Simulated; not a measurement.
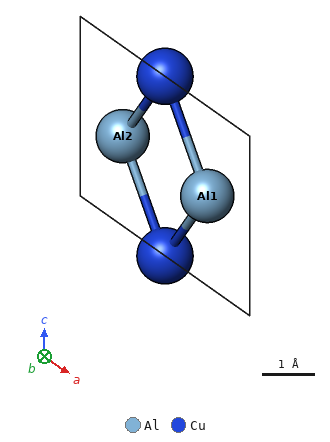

Fig. 1: The structure (ball-and-stick view of the cell of the calculation, along the b axis; atoms are numbered from 1 in the order of the input). Near neighbours in the crystal (not all of them lie inside the picture): Al has 4 Cu at 2.48 Å; Cu has 8 Al at 2.48 Å.

**Run report: Al2Cu, band-structure calculation**

Al2Cu (Fm-3m, 3 atoms in the cell), computed with DFT r2SCAN, scalar-relativistic, plane waves, PAW, no spin polarisation.

The structure derives from a Materials Project entry. Figures and captions count atoms from 1; the log counts them from 0 in places.

The program's output
```
Warning: 32 symmetry operations that the atoms keep within the bar at which the run's group was sought (crystal.symmetry.tolerance 1.0e-5, or twice it) were not taken beside the 16 unitary ones that the detection took (of a slab, those that keep its plane). If the more symmetric cell is meant, write the vectors of crystal.lattice to more decimals, or, with the positions in fractional coordinates, give it by lengths and angles (which lays the cell in the standard orientation, to which the deck's other Cartesian keys then refer), with the lengths that are meant to be equal typed equal, the angles likewise, and each angle that the symmetry fixes typed at its exact value (of a frozen-density pass: in the run whose state it reads). The detection then takes those 32 too, where the atoms keep them as a group. The lattice (crystal.lattice as typed, or as saved on a frozen-density pass laid at its state's geometry) misses each of them by more than the tolerance, the farthest off changing a squared length by the fraction 9.0e-5. The run does not impose them: its cell is that one, or, where this deck is also told that its lattice was moved onto its group, that cell laid onto the operations that were taken. If the cell is strained on purpose, what lies past the tolerance is rightly left out.
scf.n_extra_bands = 7 over 13 filled bands (N_el = 25.0): the run solves 20 bands
Engine: dft, aarch64-unknown-linux-gnu
Pseudopotentials: kind: paw
Pseudopotential: Al, paw, valence charge 3, recommended cutoff 500 eV (meta_gga), Al.paw
Pseudopotential: Cu, paw, valence charge 19, recommended cutoff 500 eV (meta_gga), Cu.paw
Functional definition: r2SCAN
  parameter k0 = 0.174
  parameter k1 = 0.065
  parameter a1 = 4.9479
  exchange = r2scan_x(k0 = k0, k1 = k1, a1 = a1)
  correlation = r2scan_c
Crystal: 3 atoms, lattice volume = 47.135 Å³
Basis set: ecut = 500 eV, 1243 PW (Γ), exchange–correlation on 120×120×120 points (64 copies of the dense FFT grid, shifted against one another)
Bands: 20, of which v1, the nominal top of the filled ones, is band 13 counted from 1 (12 counted from 0)
Symmetry: 16 space group operations
Space group: I4/mmm (ITA 139), of the structure as read, at distance tolerance 3.6e-5 Å
k-points: 244 of 2744
Non-local potential: Al, projectors of the file, l = 0: 2, l = 1: 2, l = 2: 1
Non-local potential: Cu, projectors of the file, l = 0: 3, l = 1: 2, l = 2: 3, l = 3: 1
PAW form: soft (Blöchl's): semilocal exchange-correlation on the pseudo side does not see the compensation charge
PAW frozen core: Al, regenerated for the run's functional (the file was generated under x = pbe(κ = 0.804, μ = 0.2195149727645171), c = pbe(β = 0.06672455060314922))
PAW frozen core: Cu, regenerated for the run's functional (the file was generated under x = pbe(κ = 0.804, μ = 0.2195149727645171), c = pbe(β = 0.06672455060314922))
PAW one-centre angular grid: Al, 302 points (default); XC on 160 Gauss nodes
PAW one-centre angular grid: Cu, 590 points (default); XC on 160 Gauss nodes
Initial density: superposition of atomic densities (neutral atoms: chi_scale 0, normalization atom), corrected by the library's trained network
Initial wavefunctions: pseudopotential atomic-orbital guess
Functional: x = r2scan, c = r2scan; τ floored in thin density (d = 2e-4 eV/Å³)
SCF iter   1: F=—  HF=-7712.691922 eV  |F-HF|=—  |Δ(HF+E_count)|=         —  Δρ=2.30e-2  dr2=1.78e-1  dr2_τ=1.13e-2  ethr=1.77e-3  ⟨swp⟩=5.4  Hψ=24391  notcnv=0  defer=7
preconditioner: auto → Kerker (q_TF=auto, 2.455 Å⁻¹)  [metal: Δε(μ)=0.052 eV  Ē_g=11.249 eV  σ=0.100 eV  W_gap=0.28  n_scr=14 (ndim 8)  ℏωp=22.3 eV  f_vac=0.001  D(μ)=0.95/eV (n_scr^D=8)]
SCF iter   2: F=—  HF=-7712.721990 eV  |F-HF|=—  |Δ(HF+E_count)|=   3.01e-2  Δρ=1.85e-2  dr2=8.14e-2  dr2_τ=8.93e-4  ethr=7.14e-4  ⟨swp⟩=2.0  Hψ=9902  notcnv=0  defer=498
SCF iter   3: F=—  HF=-7712.696901 eV  |F-HF|=—  |Δ(HF+E_count)|=   2.51e-2  Δρ=4.39e-3  dr2=1.18e-2  dr2_τ=2.82e-5  ethr=3.26e-4  ⟨swp⟩=2.0  Hψ=7458  notcnv=0  defer=498
SCF iter   4: F=—  HF=-7712.693924 eV  |F-HF|=—  |Δ(HF+E_count)|=   2.98e-3  Δρ=1.38e-3  dr2=5.75e-4  dr2_τ=8.48e-6  ethr=4.70e-5  ⟨swp⟩=1.0  Hψ=6832  notcnv=0  defer=498
SCF iter   5: F=—  HF=-7712.694044 eV  |F-HF|=—  |Δ(HF+E_count)|=   1.20e-4  Δρ=5.71e-4  dr2=1.66e-4  dr2_τ=8.85e-7  ethr=2.30e-6  ⟨swp⟩=2.0  Hψ=5733  notcnv=0  defer=498
SCF iter   6: F=—  HF=-7712.694027 eV  |F-HF|=—  |Δ(HF+E_count)|=   1.73e-5  Δρ=2.43e-4  dr2=3.53e-5  dr2_τ=1.15e-7  ethr=6.63e-7  ⟨swp⟩=2.0  Hψ=6475  notcnv=0  defer=498
SCF iter   7: F=—  HF=-7712.694025 eV  |F-HF|=—  |Δ(HF+E_count)|=   1.78e-6  Δρ=7.68e-5  dr2=3.77e-6  dr2_τ=1.04e-8  ethr=1.41e-7  ⟨swp⟩=1.0  Hψ=4398  notcnv=0  defer=498
SCF iter   8: F=—  HF=-7712.694025 eV  |F-HF|=—  |Δ(HF+E_count)|=   1.53e-7  Δρ=1.71e-5  dr2=2.27e-7  dr2_τ=8.88e-10  ethr=1.51e-8  ⟨swp⟩=1.5  Hψ=5310  notcnv=0  defer=498
SCF iter   9: F=-7712.694025 eV  HF=-7712.694025 eV  |F-HF|=1.99e-9  |Δ(HF+E_count)|=   2.99e-8  Δρ=2.72e-6  dr2=4.82e-9  dr2_τ=3.39e-11  ethr=4.00e-10  ⟨swp⟩=8.3  Hψ=21433  notcnv=0
SCF 1 converged in 9 iterations: F = -7712.694025 eV  dr2 = 4.82e-9
  greatest PAW one-centre occupation: 1.000 electrons in one spin orbital (limit 2), on the Cu atom at site 2 (counted from 0), in its partial waves of l = 0
NSCF: frozen V_eff on 86 k-points
NSCF: frozen V_eff on 726 k-points
SCF converged after 9 iterations
Free energy (F): -7712.694025 eV
Harris-Foulkes:  -7712.694025 eV  (|F-HF|=1.99e-9)
Internal energy: -7712.689364 eV  (E = F + TS)
E sigma→0 (E₀):  -7712.691695 eV
Entropy (-TS):   -0.004661 eV (-1.554 meV/atom)
Fermi energy:    9.318260 eV
--- Per-component energies (eV) ---
  E_band       = -517.912077
  E_kinetic    = 346.476854
  E_local      = -5896.314950  (includes V_loc(G=0)·N_el)
  E_nonlocal   = 404.505815
  E_hartree    = 2643.968065
  E_xc         = -158.839497
  E_vxc        = -190.042799  (∫ρ·V_xc dr)
  E_paw        = -2616.041263  (= ΣΔE_a)
  E_vpaw       = -482.609626  (= ΣTr[D̂ρ^β])
  E_aug_tail   = 0.000146  (compensation charges beyond the density's cutoff)
  E_vtau       = 12.142191  (kinetic-family band-sum trace: ∫τ·v_τ [+ j·A + Jᵃ·Aᵃ] dr)
  E_ewald      = -2436.023210
  E_core_change = -0.421324  (= ΣΔE_core)
  E_smearing   = -0.004661  (= −TS)
  E_closure    = 0.000000  (closes the sum)
  Σ components = -7712.694025   (vs F -7712.694025, Δ=0.00e0)
--- Forces (eV/Å), atoms counted from 1 ---
  atom   1  Al     0.00000000    -0.00000000     0.00000000
  atom   2  Al     0.00000000    -0.00000000     0.00000000
  atom   3  Cu    -0.00000000    -0.00000000     0.00000000
  max |Σ_I F_I| component: 1.04e-17 eV/Å
--- Stress (GPa, compression-positive) ---
        0.003014       0.000000       0.000000
        0.000000       0.003014      -0.000000
        0.000000      -0.000000       0.007687
  P = ⅓ Tr σ = 0.0046 GPa (0.046 kbar)
--- Band table (eV; the first three rows and the last of 244) ---
  k-point 0: bands = ["-108.4374", "-64.2262", "-64.2262", "-64.2262", "-1.4953", "4.6032", "4.6032", "4.6032", "5.1784", "5.1784", "12.3343", "12.3343", "12.3347", "12.4703", "12.4708", "12.4708", "14.4544", "16.9188", "16.9188", "16.9204"]
  k-point 1: bands = ["-108.4374", "-64.2262", "-64.2262", "-64.2262", "-1.3981", "4.5751", "4.6180", "4.6180", "5.1607", "5.1871", "11.1706", "11.1711", "11.9647", "12.0831", "13.7690", "13.7695", "15.0227", "15.1985", "17.0351", "17.0367"]
  k-point 2: bands = ["-108.4374", "-64.2263", "-64.2262", "-64.2262", "-1.1076", "4.4957", "4.6633", "4.6634", "5.1079", "5.2113", "10.0852", "10.0856", "10.9825", "11.4418", "13.6492", "15.2367", "15.2374", "16.1983", "17.3478", "17.4057"]
  k-point 243: bands = ["-108.4374", "-64.2264", "-64.2263", "-64.2263", "2.8800", "3.1261", "4.0236", "5.1575", "5.1575", "5.3536", "5.4379", "7.1713", "7.1713", "9.9373", "11.1021", "18.7933", "20.8390", "20.8390", "21.2582", "21.2582"]
--- Löwdin populations: 3 sites ---
  site symbol       q [e]
     0     Al      3.2262
     1     Al      3.2262
     2     Cu     18.3517
  spilling = 0.007840 (of n_electrons = 25.000000)
--- Bader charges: 3 sites ---
  site symbol  charge [e]  shift [e]
     0     Al      1.5416     0.0036
     1     Al      1.5416     0.0036
     2     Cu     -3.0832     0.0073
  estimated error of the sums over rays = 2.2e-4 e
```

File bader_charges.tsv
```
# site	symbol	x_ang	y_ang	z_ang	partial_charge_e	electrons	volume_ang3	relative_density_drop	shared_charge_e	partial_wave_shift_e
# quadrature_error_electrons = 2.2e-4
0	Al	0.0000	2.0274	1.4335	1.54160	11.45840	9.37	-	1.54160	0.00363
1	Al	2.0274	0.0000	1.4335	1.54160	11.45840	9.37	-	1.54160	0.00363
2	Cu	0.0000	0.0000	2.8670	-3.08320	32.08320	28.40	-	-3.08320	0.00726
```

File populations.tsv
```
# site	symbol	l	j	q
# orbitals = lowdin
# n_electrons = 25.000000
# spilling = 0.007840
0	Al	0_3S	-	0.930676
0	Al	1_3P	-	2.295482
1	Al	0_3S	-	0.930676
1	Al	1_3P	-	2.295482
2	Cu	0_3S	-	1.981278
2	Cu	0_4S	-	0.685898
2	Cu	1_3P	-	5.995800
2	Cu	2_3D	-	9.688699
```

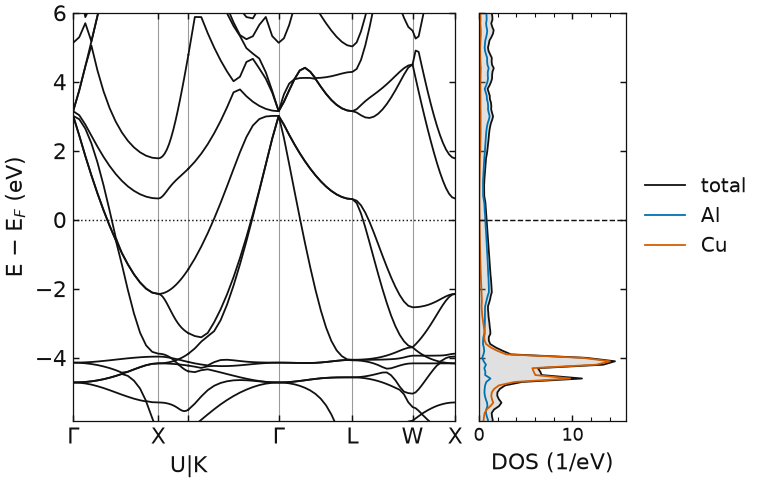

Fig. 2: Band structure along Γ–X–U|K–Γ–L–W–X and density of states (projected on Löwdin-orthogonalised atomic shells), with energies from the Fermi level. Bands cross the Fermi level: a metal at this level of theory.

This output came from the following input.

The input
```yaml
crystal:
  lattice:
    - [-2.0273575177, 2.0273575177, 2.8669875146]
    - [2.0273575177, -2.0273575177, 2.8669875146]
    - [2.0273575177, 2.0273575177, -2.8669875146]
  atoms:
    - { symbol: Al, position: [0.75, 0.25, 0.5] }
    - { symbol: Al, position: [0.25, 0.75, 0.5] }
    - { symbol: Cu, position: [0.5, 0.5, 0.0] }
basis:
  ecutwfc: 500
kpoints:
  mp_grid: { grid: [14, 14, 14] }
  band_path:
    path:
      - [[0.0, 0.0, 0.0], [0.5000075, -0.5000075, 0.0], [0.62500375, -0.37501125, 5.62e-06]]
      - [[0.37500562, -0.37500562, 0.37500562], [0.0, 0.0, 0.0], [0.49999625, -1.125e-05, 1.125e-05], [0.5000075, -0.5000075, 0.25000375], [0.5000075, -0.5000075, 0.0]]
    npoints: 14
hamiltonian:
  xc: r2scan
scf:
  occupations: { method: gaussian, width: 0.1 }
  n_extra_bands: 7
output:
  forces: true
  stress: true
  eigenvalues: true
  populations: true
  dos: { projected: true, de: 0.02, nscf_kmesh: { grid: [21, 21, 21] } }
  bader: true
```

Command:
```bash
dft run input.yaml --threads 1 --pin off --max-ram 2560MiB --backend cpu --events-out ev --progress --plain --runs-dir out
```

Summary

| quantity | value |
| --- | --- |
| outcome | converged |
| space group (tolerance 0.01 Å) | Fm-3m (225) |
| electrons treated | 25 |
| free energy | −7712.6940 eV |
| Fermi energy | 9.318 eV |
| gap on the k-point mesh | none (metallic) |
| pressure | 0.00 GPa |
| largest force (length of the vector) | under 0.001 eV/Å |
| hardware | 1 thread of Arm Neoverse V1, 24 GiB of memory available, shared host |
| wall time | 99 s |
| peak memory | 0.79 GiB |

Notes

Warnings of the run: near-symmetries of the structure were not used.
